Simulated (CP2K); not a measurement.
## A series of single points on MgSe

System: MgSe (2 atoms in the cell).
Method: Kohn-Sham DFT of a periodic cell, LDA, GTH-PADE with UZH-TZVP basis, no spin polarisation (CP2K 2026.2).

The 6 runs differ only in the geometry, by an even scaling of the cell at fixed fractional positions. The structure derives from an entry of the Crystallography Open Database.

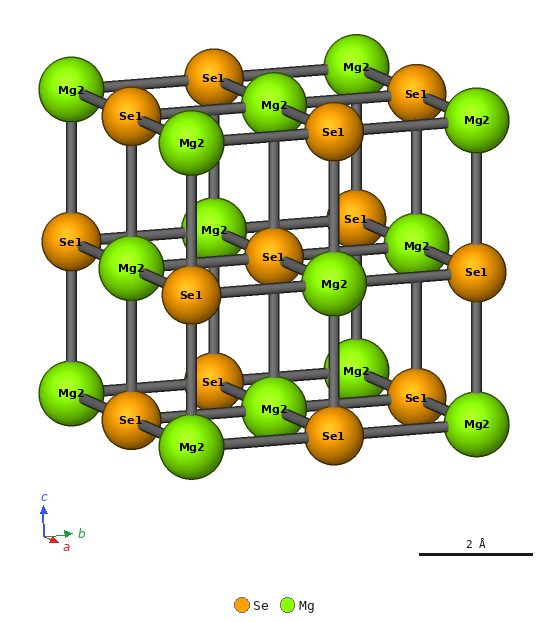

Figure 1. The structure of run 4 (ball-and-stick view of the cell 4 times as large as that of the calculation, set on its symmetry axes, seen slightly off an axis; atoms are numbered from 1 in the order of the input). An atom can appear more than once, as a periodic image.

## Input of run 4
```
&GLOBAL
  PROJECT mgse_eos
  RUN_TYPE ENERGY_FORCE
  PRINT_LEVEL LOW
&END GLOBAL
&FORCE_EVAL
  METHOD QS
  STRESS_TENSOR ANALYTICAL
  &DFT
    BASIS_SET_FILE_NAME BASIS_MOLOPT_UZH
    POTENTIAL_FILE_NAME GTH_POTENTIALS
    WFN_RESTART_FILE_NAME previous-RESTART.kp
    &MGRID
      CUTOFF 1400
      REL_CUTOFF 60
      NGRIDS 4
    &END MGRID
    &QS
      METHOD GPW
      EPS_DEFAULT 1.0E-9
    &END QS
    &KPOINTS
      SCHEME MONKHORST-PACK 8 8 8
      GAMMA_CENTERED T
      SYMMETRY T
      SYMMETRY_BACKEND SPGLIB
    &END KPOINTS
    &SCF
      SCF_GUESS RESTART
      EPS_SCF 1.0E-6
      MAX_SCF 100
      ADDED_MOS 10
      CHOLESKY OFF
      EPS_EIGVAL 1.0E-7
      &DIAGONALIZATION ON
        ALGORITHM STANDARD
      &END DIAGONALIZATION
      &MIXING ON
        METHOD BROYDEN_MIXING
        ALPHA 0.4
        BETA 1.5
        NBUFFER 8
      &END MIXING
      &SMEAR ON
        METHOD FERMI_DIRAC
        ELECTRONIC_TEMPERATURE [K] 580.226
      &END SMEAR
    &END SCF
    &XC
      &XC_FUNCTIONAL
        &LDA_X
        &END LDA_X
        &LDA_C_PW
        &END LDA_C_PW
      &END XC_FUNCTIONAL
    &END XC
    &PRINT
      &KPOINTS ON
      &END KPOINTS
      &MULLIKEN ON
      &END MULLIKEN
      &MO ON
        ENERGIES T
        OCCUPATION_NUMBERS T
        &EACH
          QS_SCF 0
        &END EACH
        ADD_LAST NUMERIC
      &END MO
    &END PRINT
  &END DFT
  &SUBSYS
    &CELL
      A 3.8799658946 0.0000000000 0.0000000000
      B 1.9399829473 3.3601490306 0.0000000000
      C 1.9399829473 1.1200496769 3.1679788872
      PERIODIC XYZ
    &END CELL
    &COORD
      Se  3.8799658946 2.2400993537 1.5839894436
      Mg  0.0000000000 0.0000000000 0.0000000000
    &END COORD
    &KIND Se
      BASIS_SET TZVP-MOLOPT-PBE-GTH-q6
      POTENTIAL GTH-PADE-q6
    &END KIND
    &KIND Mg
      BASIS_SET TZVP-MOLOPT-PBE-GTH-q10
      POTENTIAL GTH-PADE-q10
    &END KIND
    &PRINT
      &ATOMIC_COORDINATES ON
      &END ATOMIC_COORDINATES
      &CELL ON
      &END CELL
    &END PRINT
  &END SUBSYS
  &PRINT
    &FORCES ON
    &END FORCES
    &STRESS_TENSOR ON
    &END STRESS_TENSOR
  &END PRINT
&END FORCE_EVAL
```

Command:
```bash
OMP_NUM_THREADS=1 cp2k.psmp -i mgse_eos.inp -o mgse_eos.out
```

Lattice vectors (Å) and fractional positions of run 4:
```
   3.879966    0.000000    0.000000
   1.939983    3.360149    0.000000
   1.939983    1.120050    3.167979
Se  0.500000  0.500000  0.500000
Mg  0.000000  0.000000  0.000000
```

Run 2 differs from it as follows:
```diff
-      A 3.8799658946 0.0000000000 0.0000000000
-      B 1.9399829473 3.3601490306 0.0000000000
-      C 1.9399829473 1.1200496769 3.1679788872
+      A 3.8023456640 0.0000000000 0.0000000000
+      B 1.9011728320 3.2929279390 0.0000000000
+      C 1.9011728320 1.0976426464 3.1046022342
-      Se  3.8799658946 2.2400993537 1.5839894436
+      Se  3.8023456640 2.1952852927 1.5523011171
```

## Results, with one run withheld

| run | volume per atom (Å³) | free energy per atom, from the lowest run given (meV) | pressure (GPa) | gap on the mesh (eV) |
| --- | --- | --- | --- | --- |
| 1 | 19.031 | 14.14 | 4.44 | 1.62 |
| 2 | 19.436 | ? | ? | ? |
| 3 | 19.841 | 0.00 | 1.25 | 1.55 |
| 4 | 20.651 | 0.50 | −1.35 | 1.49 |
| 5 | 21.056 | 5.37 | −2.47 | 1.46 |
| 6 | 21.461 | 12.89 | −3.47 | 1.43 |

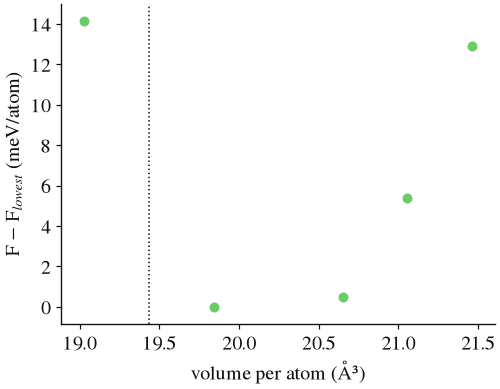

Figure 2. Free energy per atom of the runs given; the dotted line marks run 2.

Estimate the energy of run 2 from the others.

A cubic polynomial in V^(−2/3) (the Birch–Murnaghan form), fitted to the 5 runs given, misses them by at most 0.01 meV per atom. With x = V^(−2/3) − 0.13404 Å⁻², it reads F = −1.1205 − 764.85 x + 5.1045e+05 x² + 4.2429e+05 x³ (meV per atom). At run 2 it gives 5.04 meV per atom, and the run itself gives 5.03. The slope of the fit gives a pressure −dF/dV of 2.77 GPa there, and the run prints 2.76 GPa. The fit has its minimum at 20.208 Å³ per atom, where V d²F/dV² gives 65.5 GPa: the bulk modulus at this level, since symmetry fixes the shape and the positions. The gap on the mesh goes, without turning, from 1.62 eV in run 1 to 1.43 eV in run 6; run 2 has 1.58 eV. These are gaps of this functional on this mesh, which can miss the band edges; they aren't the measured gap.

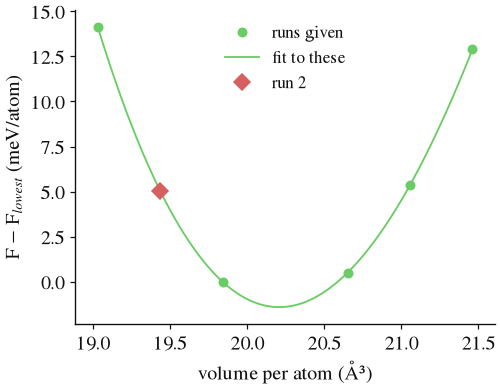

Figure 3. The fit and the withheld run.

## Some lines of the output (run 2)
```
[...]
  Step     Update method      Time    Convergence         Total energy    Change
  Fermi energy:                                                 0.22406925144518
  Total energy:                                               -72.72716136453047
  Total energy (extrapolated to T->0):                        -72.72716136441967
 MO| E(Fermi):            0.224069 a.u.          6.097234 eV
 MO| Band gap:            0.177437 a.u.          4.828299 eV
 MO| Band gap:            0.145362 a.u.          3.955508 eV
 MO| Band gap:            0.149380 a.u.          4.064827 eV
 MO| Band gap:            0.167693 a.u.          4.563152 eV
 MO| Band gap:            0.186982 a.u.          5.088051 eV
 MO| Band gap:            0.189635 a.u.          5.160238 eV
 MO| Band gap:            0.218173 a.u.          5.936784 eV
 MO| Band gap:            0.230209 a.u.          6.264304 eV
 MO| Band gap:            0.218441 a.u.          5.944082 eV
```

Time and hardware: 6 timed runs behind this (LDA single point; inputs of 2 atoms) needed 20 to 28 s of wall time each (median 24 s), on one thread of Intel Xeon 6975P-C (Granite Rapids). The hosts were shared with other jobs, which can slow a run.
